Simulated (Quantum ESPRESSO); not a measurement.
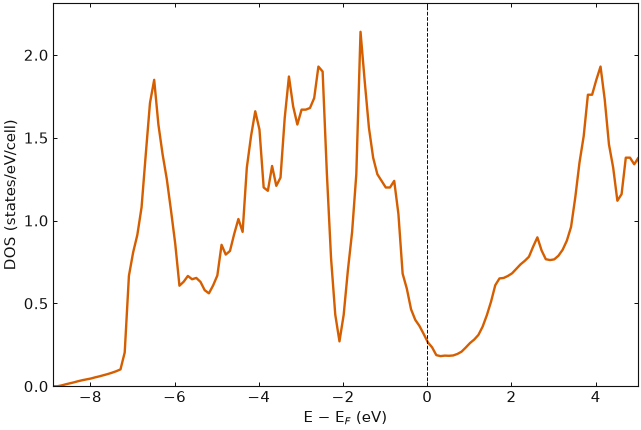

Density of states. Energies are counted from the Fermi level.

System: WC, space group P-6m2 (No. 187), 2 atoms in the cell; a = 2.907 Å, c = 2.837 Å (hexagonal axes).

Level of theory: PBEsol, W d U = 4 eV, SSSP 1.3 efficiency PBE, no spin polarisation, no spin-orbit coupling, 10×10×9 k mesh in the self-consistent step, 748 eV cutoff, Fermi-Dirac smearing of 0.05 eV; code Quantum ESPRESSO.

### What is the density of states at the Fermi level?

It is a metal. The density of states at the Fermi level is about 0.27 per eV and cell (mean within 0.25 eV), or 0.14 per atom.

The density of states was taken with the optimised tetrahedron method. The potentials were made for another functional. U without spin polarisation on a metal has little footing. The U is typed as a test and isn't derived for this compound. Spin-orbit coupling is left out, which matters for W. The k mesh is thin for a metal, so its Fermi level is uncertain.

Run time: the Quantum ESPRESSO run behind this (2 atoms in its input) took 67 s of wall time on one thread of Arm Neoverse V1. The host was shared, so the time is rough. Quantum ESPRESSO was version 7.5.
